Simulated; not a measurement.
## Run report: In15BiO24 (charge +1), single-point calculation (part 2 of 2)

The same run, continued: In15BiO24 (defect cell, 40 atoms in the cell, total charge +1); DFT, PBE, plane waves, PAW, spin-polarised; cutoff 420 eV, 2×2×2 k-mesh, Gaussian smearing of 0.01 eV, collinear spins. The structure derives from a Materials Project entry. Some settings of this run were made unusual or wrong on purpose.

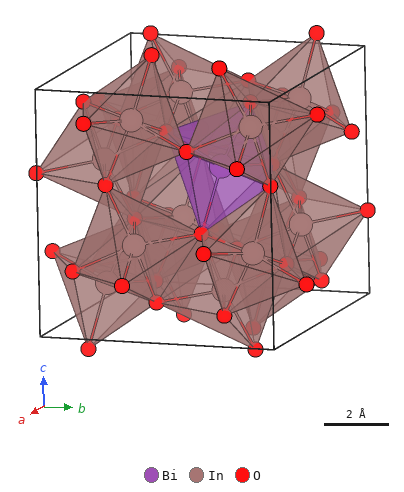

**Figure 1.** The input geometry (polyhedral view of the cell of the calculation, seen slightly off an axis; polyhedra are completed across the faces of the cell). An atom can appear more than once, as a periodic image.

**Output, continued**
```
--- Forces (eV/Å), atoms counted from 1 ---
  atom   1  Bi     0.00010668    -0.00027373    -0.00983906
  atom   2  In     0.00205698    -0.00879611     0.00077462
  atom   3  In    -0.00866901     0.00316350     0.00068115
  atom   4  In     0.00607867     0.00636136     0.00006267
  atom   5  In    -0.00061320    -0.00072596     0.00100551
  atom   6  In    -0.00283318    -0.00179660    -0.00019416
  atom   7  In    -0.00074250     0.00342420    -0.00016631
  atom   8  In     0.00394793    -0.00141957     0.00022425
  atom   9  In    -0.00038221     0.00077074     0.00092585
  atom  10  In     0.00517519     0.00625316     0.00221494
  atom  11  In     0.00227117    -0.00701173     0.00172422
  atom  12  In    -0.00739792     0.00133416     0.00270001
  atom  13  In     0.00066348     0.00054241     0.00467973
  atom  14  In     0.00165264     0.00605115    -0.00406267
  atom  15  In     0.00400491    -0.00506911    -0.00351903
  atom  16  In    -0.00666793    -0.00135008    -0.00337166
  atom  17  O     -0.00202536    -0.00232093    -0.00137100
  atom  18  O     -0.00015041    -0.00063340    -0.00227756
  atom  19  O     -0.00094383     0.00225141    -0.00086776
  atom  20  O     -0.00027408    -0.00439154     0.00392663
  atom  21  O     -0.00064383     0.00353906    -0.00088641
  atom  22  O     -0.00419583     0.00252634     0.00349907
  atom  23  O      0.00016767     0.00044071    -0.00262483
  atom  24  O      0.00258500    -0.00049113    -0.00054747
  atom  25  O      0.00389867    -0.00099571    -0.00210932
  atom  26  O     -0.00147234    -0.00218194    -0.00101246
  atom  27  O      0.00391009     0.00210687     0.00394637
  atom  28  O      0.00130699     0.00009913    -0.00247209
  atom  29  O     -0.00110502     0.00156529     0.00286092
  atom  30  O     -0.00040681     0.00441293    -0.00141458
  atom  31  O     -0.00604830    -0.00448858     0.00083598
  atom  32  O      0.00268886    -0.00139211     0.00118605
  atom  33  O     -0.00080509    -0.00169149     0.00294145
  atom  34  O      0.00598352    -0.00286173     0.00077019
  atom  35  O     -0.00082397     0.00255791     0.00151416
  atom  36  O     -0.00285877    -0.00265169    -0.00192900
  atom  37  O      0.00185572    -0.00010419     0.00216478
  atom  38  O     -0.00194410    -0.00146096     0.00165289
  atom  39  O      0.00313114    -0.00161515    -0.00202790
  atom  40  O     -0.00048161     0.00632305     0.00040629
  max |Σ_I F_I| component: 4.44e-6 eV/Å
--- Band table (eV; the first three rows and the last of 8) ---
  k-point 0 ↑: bands = ["-13.0554", "-13.0553", "-12.9330", "-12.8842", "-12.8841", "-9.0709", "-8.5854", "-8.5339", "-8.5234", "-8.3542", "-8.3016", "-8.2654", "-8.1802", "-8.1563", "-8.0870", "-8.0549", "-8.0238", "-8.0027", "-8.0006", "-7.9678", "-7.9599", "-7.8994", "-7.8860", "-7.8729", "-7.8455", "-7.8444", "-7.8136", "-7.8059", "-7.7802", "-3.7788", "-3.7636", "-3.7470", "-3.7314", "-3.7194", "-3.7139", "-3.7034", "-3.6995", "-3.6757", "-3.6751", "-3.6668",
      "-3.6535", "-3.6473", "-3.6368", "-3.6309", "-3.6251", "-3.6248", "-3.6087", "-3.6008", "-3.5971", "-3.5934", "-3.5780", "-3.5723", "-3.5627", "-3.5503", "-3.5494", "-3.5374", "-3.5315", "-3.5281", "-3.5086", "-3.5028", "-3.4927", "-3.4907", "-3.4824", "-3.4743", "-3.4673", "-3.4489", "-3.4322", "-3.4306", "-3.4242", "-3.4060", "-3.3984", "-3.3970", "-3.3946", "-3.3711", "-3.3691", "-3.3678", "-3.3655", "-3.3467", "-3.3271", "-3.3168",
      "-3.2962", "-3.2945", "-3.2893", "-3.2812", "-3.2690", "-3.2616", "-3.2498", "-3.2211", "-3.2202", "-3.2044", "-3.2014", "-3.1068", "-3.1040", "-3.0594", "-3.0191", "-2.9783", "-2.8798", "-2.8187", "-2.7729", "-2.6273", "-2.5963", "-2.4672", "-2.4650", "-2.4331", "-0.0900", "3.2303", "3.3944", "3.4573", "3.6782", "3.8333", "3.9294", "4.0901", "4.1258", "4.1563", "4.1736", "4.3767", "4.6270", "4.6454", "4.6700", "4.7770",
      "4.8211", "5.0907", "5.3368", "5.4484", "5.5660", "5.7370", "5.7857", "5.8343", "5.8470", "5.9340", "6.0902", "6.0909", "6.1336", "6.2567", "6.3371", "6.4952", "6.5803", "6.6282", "6.6644", "6.6913", "6.7327", "6.8362", "6.8372", "6.8584", "7.0071", "7.0558", "7.0776", "7.1034", "7.1317", "7.1801", "7.2354", "7.2524", "7.4719", "7.4938", "7.5807", "7.7405", "7.7675", "7.7969", "7.8954", "7.9294",
      "8.0081", "8.0180", "8.0300", "8.0938", "8.0953", "8.1506", "8.1645", "8.2054", "8.2417", "8.2532", "8.2564", "8.3231", "8.3344", "8.3441", "8.4047", "8.4201", "9.4340", "11.1791", "12.9635", "12.9783", "13.2027", "13.5016", "13.6818", "13.6927", "13.8577", "13.8749", "13.8819", "14.2453", "14.4978", "14.5219", "14.5270", "14.8048", "15.1270", "15.3295", "15.4541", "16.0440", "16.1233", "16.4003", "16.8414", "16.9697",
      "17.0297", "17.0351", "17.4283", "17.5803", "17.6161", "17.6923", "17.7346", "17.7826", "17.9100", "18.0120", "18.0382", "18.1287", "18.2508", "18.3206", "18.3848", "18.3898", "18.8045", "18.9571", "19.1262", "19.1723", "19.2650", "19.3178", "19.3947", "19.5174"]
  k-point 1 ↑: bands = ["-13.0553", "-13.0553", "-12.9330", "-12.8841", "-12.8841", "-9.0661", "-8.6109", "-8.5346", "-8.5130", "-8.3419", "-8.2944", "-8.2786", "-8.1880", "-8.1217", "-8.1042", "-8.0444", "-8.0261", "-8.0083", "-7.9976", "-7.9601", "-7.9524", "-7.9235", "-7.8962", "-7.8889", "-7.8566", "-7.8320", "-7.8119", "-7.7982", "-7.7661", "-3.7828", "-3.7629", "-3.7433", "-3.7338", "-3.7186", "-3.7122", "-3.7014", "-3.6848", "-3.6824", "-3.6751", "-3.6672",
      "-3.6583", "-3.6545", "-3.6395", "-3.6349", "-3.6249", "-3.6231", "-3.6127", "-3.6021", "-3.5969", "-3.5898", "-3.5783", "-3.5767", "-3.5702", "-3.5520", "-3.5505", "-3.5365", "-3.5280", "-3.5158", "-3.5100", "-3.4973", "-3.4921", "-3.4865", "-3.4776", "-3.4749", "-3.4632", "-3.4590", "-3.4489", "-3.4402", "-3.4319", "-3.4211", "-3.4143", "-3.4026", "-3.3944", "-3.3814", "-3.3693", "-3.3567", "-3.3466", "-3.3338", "-3.3238", "-3.3128",
      "-3.3027", "-3.2930", "-3.2875", "-3.2769", "-3.2628", "-3.2440", "-3.2373", "-3.2156", "-3.2050", "-3.1836", "-3.1464", "-3.1346", "-3.0972", "-3.0549", "-3.0434", "-3.0114", "-2.8933", "-2.8487", "-2.7508", "-2.6628", "-2.5780", "-2.4869", "-2.4395", "-2.4363", "-0.0852", "3.2689", "3.4707", "3.6154", "3.6837", "3.7623", "3.8286", "3.9350", "4.0070", "4.0659", "4.1287", "4.2559", "4.6317", "4.7115", "4.8012", "4.9900",
      "5.0987", "5.2648", "5.3434", "5.4161", "5.5362", "5.5908", "5.6523", "5.7502", "5.8293", "5.9335", "5.9964", "6.1416", "6.1980", "6.3217", "6.3450", "6.3828", "6.4159", "6.5359", "6.5838", "6.6591", "6.6902", "6.7446", "6.7853", "6.8067", "7.0120", "7.1353", "7.1806", "7.2458", "7.3166", "7.3517", "7.4079", "7.4387", "7.5167", "7.5542", "7.6188", "7.6644", "7.7519", "7.8302", "7.8626", "7.8954",
      "7.9323", "7.9534", "7.9919", "8.0225", "8.0620", "8.0958", "8.1190", "8.1632", "8.1892", "8.2117", "8.2548", "8.2817", "8.3237", "8.3545", "8.3595", "8.4657", "9.4931", "11.3250", "12.6838", "12.7743", "13.0886", "13.5972", "13.7148", "13.9210", "14.0193", "14.1529", "14.2069", "14.2693", "14.3378", "14.5611", "14.7182", "14.8103", "15.0442", "15.2690", "15.4210", "16.0108", "16.0860", "16.2420", "16.3307", "16.5473",
      "16.6885", "16.9151", "17.0612", "17.1414", "17.5336", "17.6327", "17.8652", "17.9153", "18.1505", "18.2442", "18.3611", "18.5401", "18.6372", "18.6495", "18.7154", "18.7988", "18.8513", "18.9329", "18.9547", "19.1531", "19.2789", "19.3604", "19.4437", "19.5780"]
  k-point 2 ↑: bands = ["-13.0553", "-13.0553", "-12.9330", "-12.8841", "-12.8841", "-9.0661", "-8.6109", "-8.5345", "-8.5130", "-8.3419", "-8.2944", "-8.2786", "-8.1880", "-8.1216", "-8.1043", "-8.0444", "-8.0261", "-8.0083", "-7.9975", "-7.9601", "-7.9523", "-7.9236", "-7.8961", "-7.8889", "-7.8565", "-7.8321", "-7.8119", "-7.7983", "-7.7661", "-3.7828", "-3.7629", "-3.7433", "-3.7338", "-3.7186", "-3.7123", "-3.7014", "-3.6848", "-3.6824", "-3.6751", "-3.6672",
      "-3.6583", "-3.6545", "-3.6395", "-3.6349", "-3.6249", "-3.6231", "-3.6127", "-3.6022", "-3.5969", "-3.5898", "-3.5783", "-3.5767", "-3.5701", "-3.5520", "-3.5504", "-3.5365", "-3.5280", "-3.5157", "-3.5100", "-3.4973", "-3.4922", "-3.4866", "-3.4776", "-3.4749", "-3.4632", "-3.4590", "-3.4490", "-3.4402", "-3.4319", "-3.4211", "-3.4143", "-3.4026", "-3.3944", "-3.3813", "-3.3694", "-3.3567", "-3.3467", "-3.3338", "-3.3239", "-3.3128",
      "-3.3027", "-3.2930", "-3.2875", "-3.2769", "-3.2628", "-3.2440", "-3.2372", "-3.2156", "-3.2050", "-3.1836", "-3.1464", "-3.1346", "-3.0971", "-3.0549", "-3.0435", "-3.0113", "-2.8933", "-2.8487", "-2.7509", "-2.6628", "-2.5780", "-2.4869", "-2.4395", "-2.4363", "-0.0852", "3.2690", "3.4708", "3.6153", "3.6837", "3.7623", "3.8287", "3.9350", "4.0070", "4.0659", "4.1287", "4.2559", "4.6316", "4.7115", "4.8012", "4.9900",
      "5.0987", "5.2648", "5.3435", "5.4161", "5.5362", "5.5909", "5.6522", "5.7501", "5.8293", "5.9336", "5.9964", "6.1417", "6.1980", "6.3217", "6.3449", "6.3827", "6.4159", "6.5359", "6.5838", "6.6591", "6.6902", "6.7447", "6.7854", "6.8067", "7.0120", "7.1354", "7.1806", "7.2457", "7.3166", "7.3517", "7.4079", "7.4387", "7.5166", "7.5541", "7.6188", "7.6644", "7.7520", "7.8303", "7.8626", "7.8954",
      "7.9322", "7.9534", "7.9919", "8.0225", "8.0620", "8.0958", "8.1190", "8.1632", "8.1892", "8.2117", "8.2548", "8.2817", "8.3237", "8.3545", "8.3594", "8.4657", "9.4931", "11.3250", "12.6838", "12.7743", "13.0886", "13.5972", "13.7147", "13.9210", "14.0193", "14.1529", "14.2070", "14.2693", "14.3377", "14.5611", "14.7182", "14.8103", "15.0443", "15.2691", "15.4210", "16.0108", "16.0862", "16.2418", "16.3308", "16.5473",
      "16.6885", "16.9151", "17.0611", "17.1413", "17.5337", "17.6326", "17.8652", "17.9154", "18.1505", "18.2442", "18.3612", "18.5403", "18.6372", "18.6493", "18.7156", "18.7989", "18.8514", "18.9329", "18.9545", "19.1531", "19.2789", "19.3603", "19.4437", "19.5779"]
  k-point 3 ↓: bands = ["-12.9900", "-12.9900", "-12.8559", "-12.8076", "-12.8075", "-8.9299", "-8.5638", "-8.4487", "-8.4442", "-8.2729", "-8.2368", "-8.2299", "-8.1116", "-8.0665", "-8.0496", "-8.0113", "-8.0011", "-7.9869", "-7.9822", "-7.9496", "-7.9369", "-7.9028", "-7.8699", "-7.8453", "-7.8139", "-7.7927", "-7.7679", "-7.7183", "-7.7033", "-3.7804", "-3.7614", "-3.7417", "-3.7318", "-3.7167", "-3.7110", "-3.6999", "-3.6830", "-3.6812", "-3.6740", "-3.6661",
      "-3.6571", "-3.6530", "-3.6382", "-3.6331", "-3.6237", "-3.6219", "-3.6112", "-3.6012", "-3.5958", "-3.5882", "-3.5772", "-3.5754", "-3.5689", "-3.5506", "-3.5488", "-3.5353", "-3.5270", "-3.5147", "-3.5084", "-3.4963", "-3.4908", "-3.4852", "-3.4763", "-3.4738", "-3.4617", "-3.4579", "-3.4474", "-3.4389", "-3.4306", "-3.4199", "-3.4132", "-3.4016", "-3.3934", "-3.3802", "-3.3675", "-3.3553", "-3.3449", "-3.3329", "-3.3226", "-3.3118",
      "-3.3014", "-3.2920", "-3.2861", "-3.2742", "-3.2610", "-3.2404", "-3.2353", "-3.2131", "-3.2031", "-3.1778", "-3.1422", "-3.1300", "-3.0936", "-3.0513", "-3.0402", "-3.0088", "-2.8855", "-2.8398", "-2.7408", "-2.6567", "-2.5710", "-2.4823", "-2.4357", "-2.4328", "0.0562", "3.2894", "3.4949", "3.6424", "3.7304", "3.7968", "3.8506", "3.9630", "4.0386", "4.0838", "4.1465", "4.2827", "4.6714", "4.7711", "4.9026", "5.0251",
      "5.1682", "5.3211", "5.4063", "5.4553", "5.5620", "5.6261", "5.6831", "5.7954", "5.8597", "5.9936", "6.0356", "6.1894", "6.2534", "6.3610", "6.3824", "6.4196", "6.4480", "6.5882", "6.6289", "6.7054", "6.7192", "6.7713", "6.8137", "6.8361", "7.0598", "7.2002", "7.2195", "7.3188", "7.3886", "7.4053", "7.4399", "7.4625", "7.5608", "7.5879", "7.6689", "7.7670", "7.8118", "7.8699", "7.9106", "7.9322",
      "7.9684", "7.9955", "8.0245", "8.0622", "8.0944", "8.1164", "8.1497", "8.1966", "8.2148", "8.2352", "8.2783", "8.2980", "8.3440", "8.3710", "8.3758", "8.4864", "9.8179", "11.3762", "12.7120", "12.7999", "13.1088", "13.6258", "13.7493", "13.9434", "14.0552", "14.1816", "14.2289", "14.2841", "14.3559", "14.5777", "14.8094", "14.8410", "15.0638", "15.3607", "15.5062", "16.0253", "16.1065", "16.2595", "16.3466", "16.5716",
      "16.7144", "16.9355", "17.0869", "17.1722", "17.5712", "17.6501", "17.8923", "17.9502", "18.1702", "18.2635", "18.3813", "18.5584", "18.6504", "18.6650", "18.7284", "18.8101", "18.8770", "18.9439", "18.9685", "19.1674", "19.2953", "19.3751", "19.4609", "19.5907"]
```

**Outcome**

| quantity | value |
| --- | --- |
| outcome | converged |
| electrons treated | 353 |
| free energy | −109992.8614 eV |
| Fermi energy | 9.619 eV |
| gap on the k-point mesh | 0.25 eV |
| net moment of the cell | 1.00 μB |
| integrated absolute moment | 1.08 μB |
| largest force (length of the vector) | 0.010 eV/Å |
| wall time | 38 s (CPU time 2.5 min) |
| peak memory | 2.7 GiB |

**Notes**

A setting was made wrong on purpose: a spin that needn't suit the system (`magnetization`). The run converged; whether the setting changed the result can't be told without a sound run beside it. The cell is charged and computed with a neutralising background, so its energy and pressure depend on the cell and aren't those of a real crystal.

Hardware used: 4 threads of Intel Xeon Platinum 8488C (Sapphire Rapids). The host was shared with other jobs. The program was a development build.
